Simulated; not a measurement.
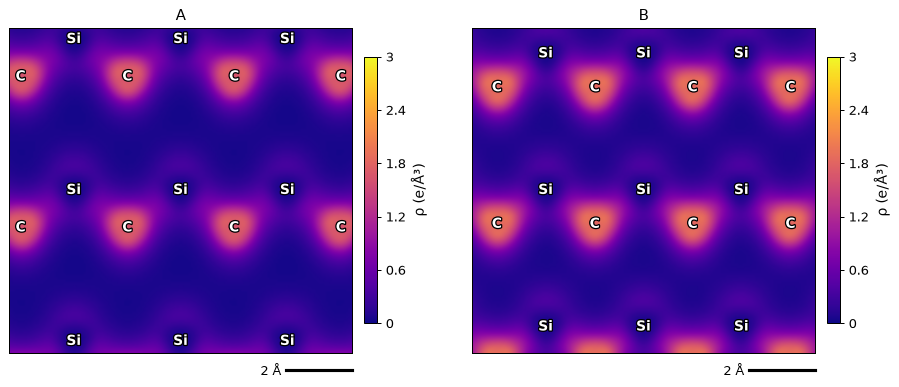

SiC. The valence charge density (pseudo) of two cells that differ in size and shape, on the (011̄) plane of each (indices in the axes of the calculation cell), at one length scale and on one colour scale; one has 9.1 and the other 12.0 Å³ an atom.

Theory: DFT r2SCAN, scalar-relativistic, plane waves, PAW.

Core electrons are frozen (PAW), and the valence fields are smoothed inside the atomic spheres.

Which panel shows the smaller cell, and what does the compression change?

Panel B is the smaller cell, by 24 % in volume. From the larger cell to the smaller, the shortest Si–C contact goes from 1.98 to 1.81 Å, and the density at its midpoint from 0.79 to 1 e/Å³; the pressure goes from −25 to 37 GPa; the Kohn–Sham gap goes from 1.8 eV to 1.5 eV.

Cost: of two timed runs behind this (r2SCAN single point; inputs of 2 atoms), the shorter needed 1.6 s of wall time and the longer 2.4 s, on 2 threads of Arm Neoverse V2. The hosts were shared, so the times are rough. The program was a development build.
